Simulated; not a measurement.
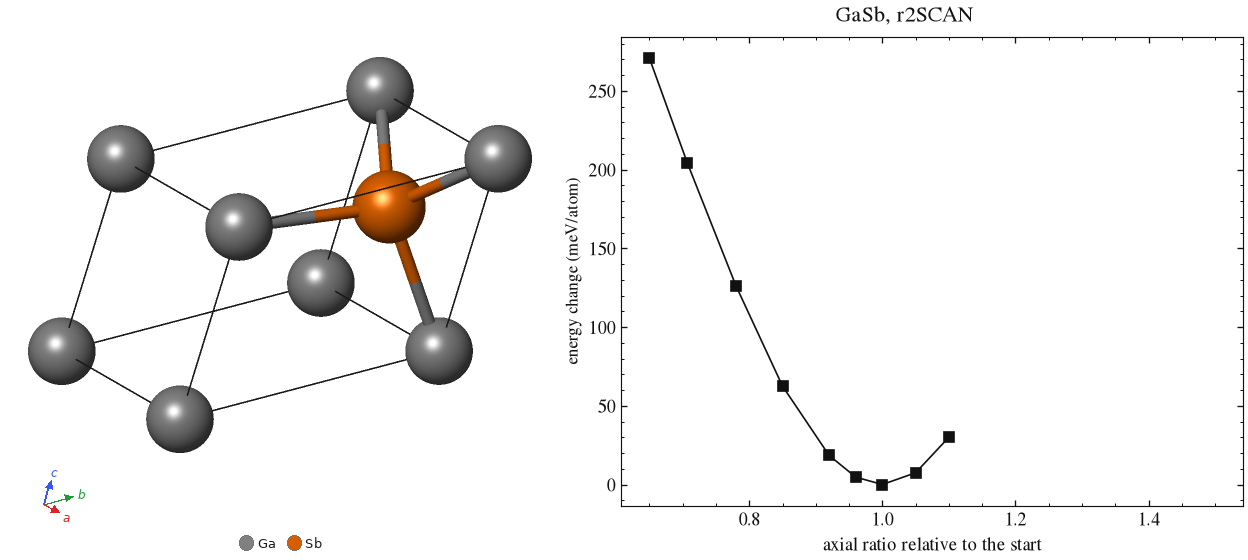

The picture above shows the energy change against relative axial ratio for GaSb, space group F-43m (No. 216). The cell is drawn beside the plot.

The given structure:
```
CELL_PARAMETERS angstrom
0.00000 3.05900 3.05900
3.05900 0.00000 3.05900
3.05900 3.05900 0.00000
ATOMIC_POSITIONS crystal
Ga 0.00000 0.00000 0.00000
Sb 0.75000 0.75000 0.75000
```

Computed with an electronic-structure code: deformation of a crystal at fixed volume, lengths along the axis scaled against those across it, fractional coordinates fixed, by plane-wave density functional theory with PAW datasets, free energies less that of the undisturbed cell; scalar-relativistic. Level: r2SCAN, no spin polarisation.

```tsv
setting	value
wave cutoff	500 eV
k mesh	10×10×10
occupations	Gaussian
smearing width	0.05 eV
k shift	(0, 0, 0) (mesh steps)
start	as given
path	tetragonal
axis direction	(0, 0, 1) (Cartesian unit vector)
```

The points at relative axial ratio 1.200, 1.300, 1.414 and 1.500 are left out of the plot. What values does the calculation give there?

```json
{"axial ratio relative to the start": "1.200", "energy change (meV/atom)": "118"}
{"axial ratio relative to the start": "1.300", "energy change (meV/atom)": "248"}
{"axial ratio relative to the start": "1.414", "energy change (meV/atom)": "410"}
{"axial ratio relative to the start": "1.500", "energy change (meV/atom)": "507"}
```

Keep in mind: gap closes along the scan on a mesh chosen for the insulator; reference crystal is not relaxed.

Run times: 13 of the runs behind this (r2SCAN single point; inputs of 2 atoms) took 26 to 60 s of wall time each (median 42 s), on one thread of Intel Xeon at 2.5 GHz (Skylake/Cascade Lake). Launch command: `dft run input.yaml --threads 1 --pin off --max-ram 2560MiB --backend cpu --events-out ev --progress --plain --runs-dir out`. The hosts were shared, and the program was a development build.
